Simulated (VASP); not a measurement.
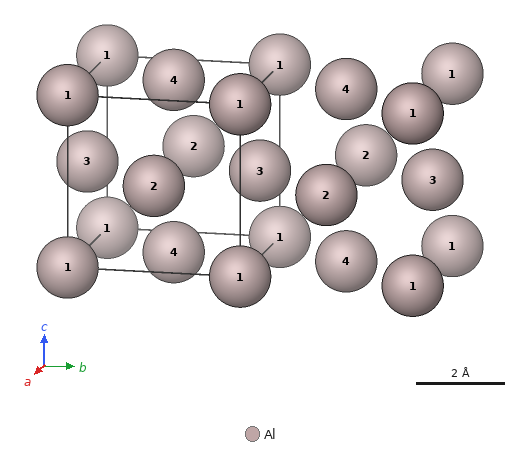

**Figure 1.** The structure as given in the input (spheres-only view of the cell of the calculation, repeated 1 × 2 × 1, seen slightly off an axis; atoms are numbered from 1 in the order of the input).

## Optical-spectrum calculation of Al (part 1 of 3)

The run: optical-spectrum calculation of Al (Fm-3m, 4 atoms in the cell). Method and program: Kohn-Sham DFT of a periodic cell, LDA, VASP PAW LDA potentials, recommended, no spin polarisation (VASP 6.6.1).

The structure derives from an entry of the Crystallography Open Database.

## INCAR
```
PREC     = Accurate       # precision mode
ENCUT    = 520            # plane-wave cutoff, eV
EDIFF    = 1E-6           # SCF threshold, eV
ISMEAR   = -1             # smearing method
SIGMA    = 0.1            # smearing width, eV
LREAL    = False          # projectors in reciprocal space
LASPH    = True           # aspherical terms in the spheres
NELM     = 60             # most SCF steps
ALGO     = Normal         # electronic algorithm
ISIF     = 2              # what is computed and relaxed
LWAVE    = False          # write WAVECAR
LCHARG   = False          # write CHGCAR
GGA      = CA             # functional
LOPTICS  = True           # frequency-dependent dielectric function
NBANDS   = 54             # bands
NEDOS    = 2000           # points of the DOS
CSHIFT   = 0.05
```

## KPOINTS
```
Automatic mesh
0
Gamma
  7 7 7
```

## POSCAR
```
Al
 1.0000000000000000
     4.0496100000000004    0.0000000000000000    0.0000000000000000
     0.0000000000000000    4.0496100000000004    0.0000000000000000
     0.0000000000000000    0.0000000000000000    4.0496100000000004
 Al 
   4
Cartesian
  0.0000000000000000  0.0000000000000000  0.0000000000000000
  0.0000000000000000  2.0248050000000002  2.0248050000000002
  2.0248050000000002  0.0000000000000000  2.0248050000000002
  2.0248050000000002  2.0248050000000002  0.0000000000000000
```

Hardware: 1 thread of Intel Xeon (Emerald Rapids), 450 GiB of memory available, shared host.

Command:
```bash
ase convert -i cif -o vasp Al.cif POSCAR
cat potpaw_LDA.64/Al/POTCAR > POTCAR
mpirun -np 1 vasp_std > vasp.out
```

## OSZICAR
```
N       E                     dE             d eps       ncg     rms          rms(c)
DAV:   1     0.132817736276E+02    0.13282E+02   -0.33196E+03  2160   0.174E+02
DAV:   2    -0.161037556231E+02   -0.29386E+02   -0.27913E+02  2726   0.438E+01
DAV:   3    -0.168676849513E+02   -0.76393E+00   -0.75433E+00  2636   0.548E+00
DAV:   4    -0.168705360826E+02   -0.28511E-02   -0.28505E-02  2624   0.338E-01
DAV:   5    -0.168705504660E+02   -0.14383E-04   -0.14384E-04  2552   0.230E-02    0.270E+00
DAV:   6    -0.168010094132E+02    0.69541E-01   -0.48521E-03  2594   0.121E-01    0.153E+00
DAV:   7    -0.167562792546E+02    0.44730E-01   -0.11843E-02  2538   0.183E-01    0.270E-01
DAV:   8    -0.167560937280E+02    0.18553E-03   -0.38676E-04  2858   0.335E-02    0.379E-02
DAV:   9    -0.167560930805E+02    0.64745E-06   -0.15787E-06  2512   0.253E-03
   1 F= -.16756093E+02 E0= -.16725803E+02  d E =-.605794E-01
 imaginary and real dielectric function
```

## Parts of OUTCAR
```
PREC = Accurate
   ENCUT = 520
   EDIFF = 1E-6
   ISMEAR = -1
   LREAL = False
   LASPH = True
   NELM = 60
   ISIF = 2
   GGA = CA

 ion  position               nearest neighbor table
   1  0.000  0.000  0.000-   2 2.86   3 2.86   4 2.86   2 2.86   3 2.86   2 2.86   4 2.86   2 2.86
                             3 2.86   4 2.86   3 2.86   4 2.86
   2  0.000  0.500  0.500-   1 2.86   3 2.86   4 2.86   1 2.86   4 2.86   1 2.86   3 2.86   1 2.86
                             3 2.86   4 2.86   4 2.86   3 2.86
   3  0.500  0.000  0.500-   1 2.86   2 2.86   4 2.86   1 2.86   4 2.86   2 2.86   4 2.86   4 2.86
                             1 2.86   2 2.86   1 2.86   2 2.86
   4  0.500  0.500  0.000-   1 2.86   2 2.86   3 2.86   2 2.86   3 2.86   1 2.86   3 2.86   3 2.86
                             1 2.86   2 2.86   2 2.86   1 2.86

  LATTYP: Found a simple cubic cell.
 ALAT       =     4.0496100000

  Lattice vectors:

 A1 = (   4.0496100000,   0.0000000000,   0.0000000000)
 A2 = (   0.0000000000,   4.0496100000,   0.0000000000)
 A3 = (   0.0000000000,   0.0000000000,   4.0496100000)

Analysis of symmetry for initial positions (statically):
=====================================================================
 Subroutine PRICEL returns following result:

  LATTYP: Found a face centered cubic cell.
 ALAT       =     4.0496100000

  Lattice vectors:

 A1 = (   2.0248050000,  -2.0248050000,   0.0000000000)
 A2 = (   2.0248050000,   0.0000000000,   2.0248050000)
 A3 = (   0.0000000000,  -2.0248050000,   2.0248050000)

   4 primitive cells build up your supercell.

 Routine SETGRP: Setting up the symmetry group for a
 simple cubic supercell.

 Subroutine GETGRP returns: Found 48 space group operations
 (whereof 48 operations were pure point group operations)
 out of a pool of 48 trial point group operations.

The static configuration has the point symmetry O_h .

Analysis of symmetry for dynamics (positions and initial velocities):
=====================================================================
 Subroutine PRICEL returns following result:

  LATTYP: Found a face centered cubic cell.
 ALAT       =     4.0496100000

  Lattice vectors:

 A1 = (   2.0248050000,  -2.0248050000,   0.0000000000)
 A2 = (   2.0248050000,   0.0000000000,   2.0248050000)
 A3 = (   0.0000000000,  -2.0248050000,   2.0248050000)

   4 primitive cells build up your supercell.

 Routine SETGRP: Setting up the symmetry group for a
 simple cubic supercell.

 Subroutine GETGRP returns: Found 48 space group operations
 (whereof 48 operations were pure point group operations)
 out of a pool of 48 trial point group operations.

The dynamic configuration has the point symmetry O_h .

 Subroutine INISYM returns: Found 48 space group operations
 (whereof 48 operations are pure point group operations),
 and found     4 'primitive' translations

----------------------------------------------------------------------------------------

                                     Primitive cell

  volume of cell :      16.6027

  direct lattice vectors                    reciprocal lattice vectors
     2.024805000 -2.024805000  0.000000000     0.246937359 -0.246937359 -0.246937359
     2.024805000  0.000000000  2.024805000     0.246937359  0.246937359  0.246937359
     0.000000000 -2.024805000  2.024805000    -0.246937359 -0.246937359  0.246937359

  length of vectors
     2.863506692  2.863506692  2.863506692     0.427708053  0.427708053  0.427708053

  position of ions in fractional coordinates (direct lattice)
     0.000000000  0.000000000  0.000000000

  ion indices of the primitive-cell ions
   primitive index   ion index
                 1           1

----------------------------------------------------------------------------------------

 KPOINTS: Automatic mesh

Automatic generation of k-mesh.
 Grid dimensions read from file:
 generate k-points for:    7    7    7

 Generating k-lattice:

  Cartesian coordinates                     Fractional coordinates (reciprocal lattice)
     0.035276766  0.000000000  0.000000000     0.142857143  0.000000000  0.000000000
     0.000000000  0.035276766  0.000000000     0.000000000  0.142857143  0.000000000
     0.000000000  0.000000000  0.035276766     0.000000000  0.000000000  0.142857143

  Length of vectors
     0.035276766  0.035276766  0.035276766

  Shift w.r.t. Gamma in fractional coordinates (k-lattice)
     0.000000000  0.000000000  0.000000000

 Subroutine IBZKPT returns following result:
 ===========================================

 Found     20 irreducible k-points:

 Following reciprocal coordinates:
            Coordinates               Weight
  0.000000  0.000000  0.000000      1.000000
  0.142857  0.000000  0.000000      6.000000
  0.285714  0.000000  0.000000      6.000000
  0.428571  0.000000  0.000000      6.000000
  0.142857  0.142857  0.000000     12.000000
  0.285714  0.142857  0.000000     24.000000
  0.428571  0.142857  0.000000     24.000000
  0.285714  0.285714  0.000000     12.000000
  0.428571  0.285714  0.000000     24.000000
  0.428571  0.428571  0.000000     12.000000
  0.142857  0.142857  0.142857      8.000000
  0.285714  0.142857  0.142857     24.000000
  0.428571  0.142857  0.142857     24.000000
  0.285714  0.285714  0.142857     24.000000
  0.428571  0.285714  0.142857     48.000000
  0.428571  0.428571  0.142857     24.000000
  0.285714  0.285714  0.285714      8.000000
  0.428571  0.285714  0.285714     24.000000
  0.428571  0.428571  0.285714     24.000000
  0.428571  0.428571  0.428571      8.000000
   k-points           NKPTS =     20   k-points in BZ     NKDIM =     20   number of bands    NBANDS=     54
   number of dos      NEDOS =   2000   number of ions     NIONS =      4
   total plane-waves  NPLWV =  27000
   dimension x,y,z NGX =    30 NGY =   30 NGZ =   30
   dimension x,y,z NGXF=    60 NGYF=   60 NGZF=   60
   ions per type =               4
   NGX,Y,Z   is equivalent  to a cutoff of  12.32, 12.32, 12.32 a.u.
   NGXF,Y,Z  is equivalent  to a cutoff of  24.63, 24.63, 24.63 a.u.
 SYSTEM =  unknown system
   PREC   = accura    normal or accurate (medium, high low for compatibility)
   ISTART =      0    job   : 0-new  1-cont  2-samecut
   ICHARG =      2    charge: 1-file 2-atom 10-const
   ISPIN  =      1    spin polarized calculation?
   LNONCOLLINEAR =      F non collinear calculations
   LSORBIT =      F    spin-orbit coupling
   LASPH  =      T    aspherical Exc in radial PAW
   ENCUT  =  520.0 eV  38.22 Ry    6.18 a.u.   7.53  7.53  7.53*2*pi/ulx,y,z
   NELM   =     60;   NELMIN=  2; NELMDL= -5     # of ELM steps
   EDIFF  = 0.1E-05   stopping-criterion for ELM
   LREAL  =      F    real-space projection
   EDIFFG = 0.1E-04   stopping-criterion for IOM
   NSW    =      0    number of steps for IOM
   IBRION =     -1    ionic relax: 0-MD 1-quasi-New 2-CG
   NFREE  =      0    steps in history (QN), initial steepest desc. (CG)
   ISIF   =      2    stress and relaxation
   ISYM   =      2    0-nonsym 1-usesym 2-fastsym
   POTIM  = 0.5000    time-step for ionic-motion
   TEBEG  =    0.0;   TEEND  =   0.0 temperature during run
   PSTRESS=    0.0 pullay stress
   NELECT =      12.0000    total number of electrons
   NUPDOWN=      -1.0000    fix difference up-down
   EMIN   =  10.00;   EMAX   =-10.00  energy-range for DOS
   EFERMI =   0.00;   METHOD = LEGACY
   ISMEAR =    -1;   SIGMA  =   0.10  broadening in eV -4-tet -1-fermi 0-gaus
   EFERMI_NEDOS =   21; number of points for ismear=-14 and -15
   IALGO  =     38    algorithm
   IMIX   =      4    mixing-type and parameters
     AMIX     =   0.40;   BMIX     =  1.00
     AMIX_MAG =   1.60;   BMIX_MAG =  1.00
  volume/ion in A,a.u.               =      16.60       112.04
  Fermi-wavevector in a.u.,A,eV,Ry     =   0.925526  1.748991 11.654733  0.856599
  Thomas-Fermi vector in A             =   2.051390
   LORBIT       =      0    0 simple, 1 ext, 2 COOP (PROOUT), +10 PAW based schemes
   GGA     = CA    functional components
   LHFCALC =     F    Hartree Fock is set to
   AEXX    =    0.0000 exact exchange contribution
   IVDW    =     0    specifies the selected vdW correction
   LEPSILON=     F    determine dielectric tensor
   LRPA    =     F    only Hartree local field effects (RPA)
 non-spin polarized calculation
  energy-cutoff  :      520.00
  volume of cell :       66.41
 maximum number of plane-waves:      1806
 NGX is ok and might be reduce to    30
   NGX = 15   NGY = 15   NGZ = 15

 number of electron      12.0000000 magnetization

 Free energy of the ion-electron system (eV)
  ---------------------------------------------------
  ext. energy  EPLUGINS =         0.00000000
  ---------------------------------------------------
  free energy    TOTEN  =       -16.75609308 eV

  energy without entropy =      -16.69551371  energy(sigma->0) =      -16.72580340

 E-fermi :   7.7074     XC(G=0): -10.3206     alpha+bet :-14.7099

 val. band max:        7.6436972750   @ k =   0.4286   0.0000   0.0000
 cond. band min:       7.7095322861   @ k =   0.4286   0.1429   0.0000
 fundamental gap:      0.0658350112
 Fermi energy:         7.7074012488

 k-point     1 :       0.0000    0.0000    0.0000
  band No.  band energies     occupation
      1      -3.3302      2.00000
      2       4.8460      2.00000
      3       4.8460      2.00000
      4       4.8460      2.00000
      5       6.1124      2.00000
      6       6.1124      2.00000
      7       6.1124      2.00000
      8      13.0253      0.00000
      9      13.0253      0.00000
     10      13.0253      0.00000
     11      13.2321      0.00000
     12      13.2321      0.00000
     13      13.2321      0.00000
     14      13.2321      0.00000
     15      13.2321      0.00000
     16      13.2321      0.00000
     17      16.6269      0.00000
     18      16.6269      0.00000

 k-point     2 :       0.1429    0.0000    0.0000
  band No.  band energies     occupation
      1      -3.1465      2.00000
      2       3.1087      2.00000
      3       5.0140      2.00000
      4       5.0140      2.00000
      5       6.2908      2.00000
      6       6.2908      2.00000
      7       8.1671      0.01995
      8      10.9229      0.00000
      9      10.9229      0.00000
     10      12.1703      0.00000
     11      12.1703      0.00000
     12      13.2064      0.00000
     13      13.3876      0.00000
     14      13.3876      0.00000
     15      15.6724      0.00000
     16      15.6724      0.00000
     17      16.7932      0.00000
     18      17.9580      0.00000

 k-point     3 :       0.2857    0.0000    0.0000
  band No.  band energies     occupation
      1      -2.5969      2.00000
      2       1.1876      2.00000
      3       5.5184      2.00000
      4       5.5184      2.00000
      5       6.8190      1.99972
      6       6.8190      1.99972
      7       9.0616      0.00000
      8       9.0616      0.00000
      9      10.5150      0.00000
     10      10.5150      0.00000
     11      11.0388      0.00000
     12      13.7486      0.00000
     13      13.8546      0.00000
     14      13.8546      0.00000
     15      17.1194      0.00000
     16      17.1194      0.00000
     17      17.2824      0.00000
     18      17.4454      0.00000

 k-point     4 :       0.4286    0.0000    0.0000
  band No.  band energies     occupation
      1      -1.6857      2.00000
      2      -0.4202      2.00000
      3       6.3602      2.00000
      4       6.3602      2.00000
      5       7.5408      1.68210
      6       7.5408      1.68210
      7       7.6437      1.30817
      8       7.6437      1.30817
      9       9.0726      0.00000
     10       9.0726      0.00000
     11      14.2220      0.00000
     12      14.6334      0.00000
     13      14.6334      0.00000
     14      14.6472      0.00000
     15      15.7235      0.00000
     16      15.7235      0.00000
     17      15.8907      0.00000
     18      17.6586      0.00000

 k-point     5 :       0.1429    0.1429    0.0000
  band No.  band energies     occupation
      1      -2.9631      2.00000
      2       3.2835      2.00000
      3       3.2835      2.00000
      4       5.1821      2.00000
      5       6.4664      1.99999
      6       8.3367      0.00369
      7       8.3367      0.00369
      8       9.2941      0.00000
      9      11.0922      0.00000
     10      11.0922      0.00000
     11      12.3344      0.00000
     12      12.3344      0.00000
     13      13.5454      0.00000
     14      14.9983      0.00000
     15      15.8392      0.00000
     16      15.8392      0.00000
     17      16.9268      0.00000
     18      17.6991      0.00000

 [... the levels of 14 k-points are left out ...]

 k-point    20 :       0.4286    0.4286    0.4286
  band No.  band energies     occupation
      1       1.5474      2.00000
      2       2.7832      2.00000
      3       2.7832      2.00000
      4       2.7832      2.00000
      5       4.0208      2.00000
      6       4.0208      2.00000
      7       4.0208      2.00000
      8       5.2382      2.00000
      9      17.0185      0.00000
     10      17.0185      0.00000
     11      17.0185      0.00000
     12      17.4731      0.00000
     13      17.4731      0.00000
     14      17.4731      0.00000
     15      18.5674      0.00000
     16      18.5674      0.00000
     17      19.0631      0.00000
     18      19.0631      0.00000
 [bands above 18 left out]

------------------------ aborting loop because EDIFF is reached ----------------------------------------

  FORCE on cell =-STRESS in cart. coord.  units (eV):
  Direction    XX          YY          ZZ          XY          YZ          ZX
  --------------------------------------------------------------------------------------
  -------------------------------------------------------------------------------------
  Total       -1.4671092     -1.4671092     -1.4671092      0.0000000      0.0000000     -0.0000000
  in kB      -35.3943079    -35.3943079    -35.3943079      0.0000000      0.0000000     -0.0000000
  external PRESSURE =     -35.3943079 kB  Pullay stress =       0.0000000 kB

 VOLUME and BASIS-vectors are now :
 -----------------------------------------------------------------------------
  energy-cutoff  :      520.00
  volume of cell :       66.41
      direct lattice vectors                 reciprocal lattice vectors
     4.049610000  0.000000000  0.000000000     0.246937359  0.000000000  0.000000000
     0.000000000  4.049610000  0.000000000     0.000000000  0.246937359  0.000000000
     0.000000000  0.000000000  4.049610000     0.000000000  0.000000000  0.246937359

 POSITION                                       TOTAL-FORCE (eV/Angst)
 -----------------------------------------------------------------------------------
      0.00000      0.00000      0.00000         0.000000      0.000000      0.000000
      0.00000      2.02481      2.02481         0.000000      0.000000     -0.000000
      2.02481      0.00000      2.02481        -0.000000     -0.000000     -0.000000
      2.02481      2.02481      0.00000         0.000000     -0.000000     -0.000000
```
